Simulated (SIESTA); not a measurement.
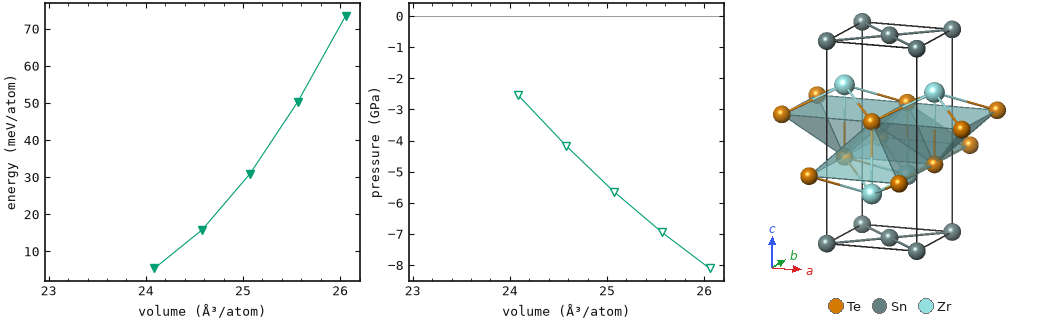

The figure shows the energy and pressure against volume for ZrSnTe, space group P4/nmm (No. 129). The conventional cell is drawn beside the plot.

Cell as given: a = 4.097 Å, b = 4.097 Å, c = 8.786 Å, α = 90.00°, β = 90.00°, γ = 90.00°; 6 atoms.

Method: DFT in numerical atomic orbitals with pseudopotentials, no spin polarisation; energies at scaled volumes of the given cell, shape and fractions fixed, counted from the fit's minimum, third-order Birch-Murnaghan fit (SIESTA 5.4.2). Level: LDA.

```
         setting                                                                     value
          k mesh                                                                     5×5×2
     occupations                                                               Fermi–Dirac
  smearing width                                                                   0.05 eV
      potentials  PseudoDojo 0.4 standard, converted to PSML, two zetas on semicore shells
program settings                                             basis DZP, mesh cutoff 800 Ry
```

The points at volume 23.11 Å³/atom and 23.60 Å³/atom are left out of the plot. What values does the calculation give there?

```
volume (Å³/atom)  energy (meV/atom)  pressure (GPa)
           23.11               1.27            1.35
           23.60               0.41           -0.72
```

Caveats: coarse k mesh; mulliken charges of long orbitals; the atomic fractions, and in a volume scan the shape, are frozen while scaling, which makes layered, chain and framework solids too stiff.

Cost: the LDA equation of state behind this (6 atoms in its input) took 18 min of wall time on one thread of Intel Xeon 6975P-C (Granite Rapids). The host was shared with other jobs, which can slow a run.
